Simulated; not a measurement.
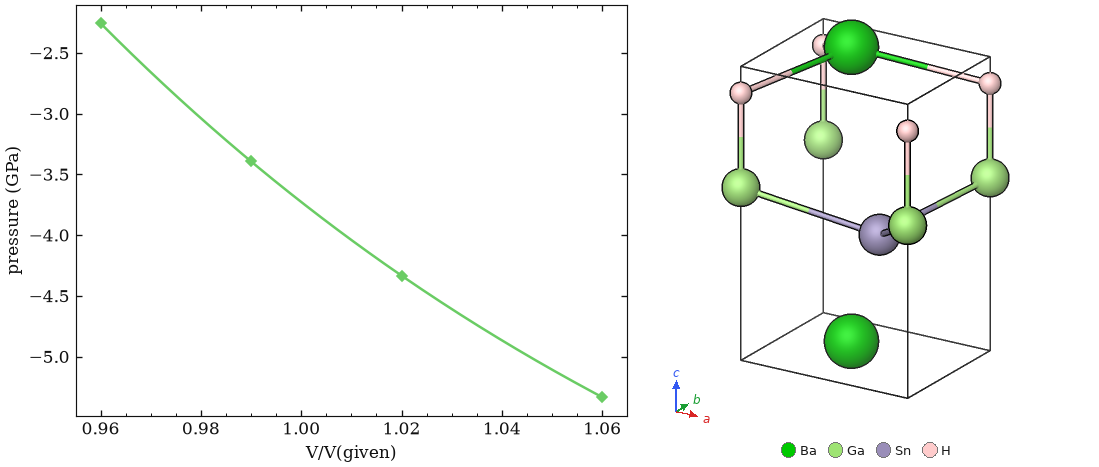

Method: periodic Kohn-Sham DFT of a crystal at fixed atoms, scaled to the stated factor times the given cell; pressure positive in compression. Level: LDA.

method frozen-core PAW; relativity scalar; k mesh 6×6×5; occupations Fermi–Dirac; smearing width 0.02 eV; wave cutoff 420 eV; PAW set soft_2.

Cell as given: a = 4.591 Å, b = 4.591 Å, c = 5.426 Å, α = 90.00°, β = 90.00°, γ = 120.00°; 4 atoms.

Figure. Pressure against V/V(given) for BaGaSnH, space group P3m1 (No. 156). The conventional cell is drawn beside the plot.

V(given) is 24.76 Å³/atom.

The pressure falls from −2.257 GPa at V/V(given) 0.96 to −5.334 GPa at 1.06.

Note: PAW files made with PBE; field gradient without spin-orbit coupling on heavy atoms; no spin-orbit coupling on heavy atoms; small gap, it may come from the mesh; the volumes run don't bracket the minimum of the energy, so any equilibrium value is extrapolated; shape and atomic fractions are frozen while scaling, which makes layered, chain and framework solids too stiff.

Input of one of the runs behind the figure:
```
crystal:
  lattice:
    - [4.6218079276, 0.0, 0.0]
    - [-2.3109039638, 4.0026030767, 0.0]
    - [0.0, 0.0, 5.4616328353]
  atoms:
    - { symbol: Ba, position: [0.3333333333, 0.6666666667, 0.0] }
    - { symbol: Ga, position: [0.0, 0.0, 0.5877] }
    - { symbol: Sn, position: [0.6666666667, 0.3333333333, 0.4594] }
    - { symbol: H, position: [0.0, 0.0, 0.9092] }
kpoints:
  mp_grid: { grid: [6, 6, 5] }
scf:
  occupations: { method: fermi_dirac, width: 0.02 }
hamiltonian:
  xc: lda
  pseudopotentials: { kind: paw }
output:
  forces: true
  stress: true
  eigenvalues: true
  efg: { contact_densities: true }
```

Run as:
```bash
dft run input.yaml --threads 1 --pin off --max-ram 4096MiB --backend cpu --events-out ev --progress --plain --runs-dir out
```

Timing: 4 timed runs behind this (inputs of 4 atoms) took 11 to 12 s of wall time each, on one thread of Arm Neoverse V1. The hosts were shared with other jobs. The program was a development build.
